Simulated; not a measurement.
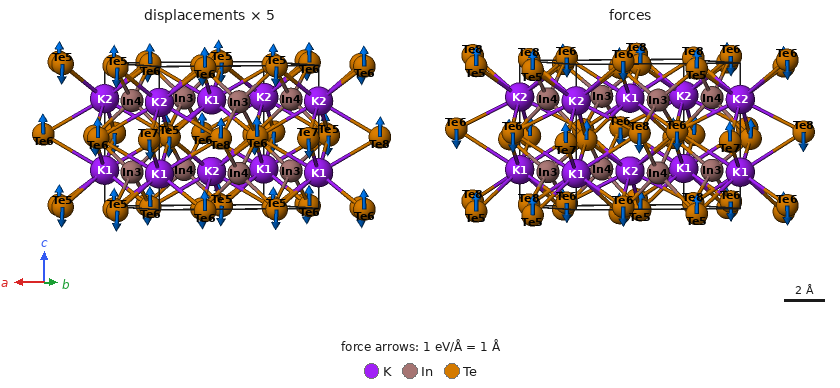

Left: a crystal of KInTe₂ (set up in I4/mcm) in its unrelaxed database cell, with blue arrows for the displacements applied to it (without the part that the change of the cell carries along). Right: the displaced structure with the computed forces. Besides, the cell is strained by +1.6 % along c and +3.1 % across it (volume +8.0 %). The picture is a ball-and-stick view of the conventional cell (2 times the calculation's cell), seen from a free direction. Lengths and directions refer to the drawn axes.

Theory: DFT r2SCAN, scalar-relativistic, plane waves, PAW. Set-up: plane-wave cutoff 500 eV; k-point mesh 6 × 6 × 6; occupations gaussian; smearing width 0.02 eV; no spin polarisation.

How do the forces relate to the distortion?

Answer. The Te atoms are displaced by 0.22 Å relative to the cell: Te8 0.22 Å along +c. No relaxation follows. It costs 57.8 meV per atom. Pressure: 1.2 GPa before, −0.5 GPa after. The principal stresses (compression positive) are −0.6 GPa along c and −0.4 GPa across it. The largest forces, 1.1 eV/Å, act on Te5, Te6, Te7 and Te8; on Te5 it points along +c. The forces point straight back along the displacements (cosine −1.00). Among the bonded contacts that change: K–Te 3.661 → 3.663 to 3.875 Å, In–Te 2.809 → 2.735 to 3.013 Å. The space group (tolerance 0.01 Å) goes from I4/mcm (No. 140) to I-42m (No. 121).

Time and hardware: of two timed runs behind this (r2SCAN single point; inputs of 8 atoms), the shorter took 71 s of wall time and the longer 87 s, on one thread of Arm Neoverse V2. Launch command: `dft run input.yaml --threads 1 --pin off --max-ram 2560MiB --backend cpu --events-out ev --progress --plain --runs-dir out`. The hosts were shared, so the times are rough. The program was a development build.
